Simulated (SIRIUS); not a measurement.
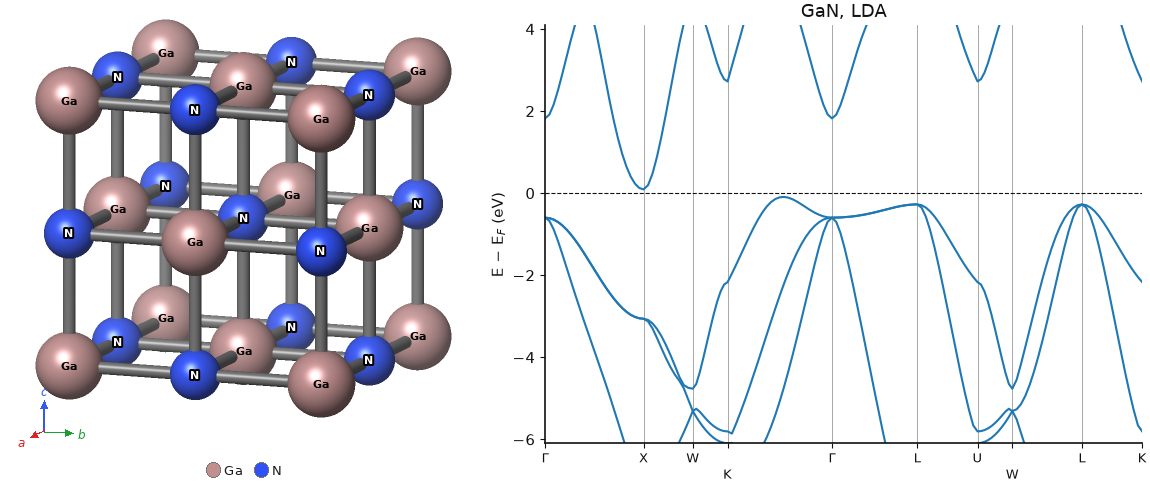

Band structure, beside the structure. Energies are counted from the Fermi level, put mid-gap where there is a gap. The path runs straight from each named point to the next.

Structure: rocksalt GaN, space group Fm-3m, 2 atoms in the primitive cell; cubic a = 4.270 Å.

Level of theory: LDA, all-electron FP-LAPW, no spin polarisation, no spin-orbit coupling, 11×11×11 k mesh, Fermi-Dirac smearing of 0.05 eV; code SIRIUS 7.12.0.

> Read off the fundamental gap and say whether it is direct.

A semiconductor. The gap along this path is 0.18 eV and indirect, from the valence-band top between K and Γ to the conduction-band bottom at X; the smallest direct gap is 2.42 eV, at Γ.

> What are the direct gaps at K, X and Γ?

The direct gaps are 4.89 eV at K, 3.15 eV at X and 2.42 eV at Γ.

LDA, GGA and most meta-GGA functionals understate gaps. The usual form of GaN is wurtzite.

Time and hardware: the LDA band structure behind this (2 atoms in its input) needed 70 s on one thread of Arm Neoverse V1. The host was shared, so the time is rough.
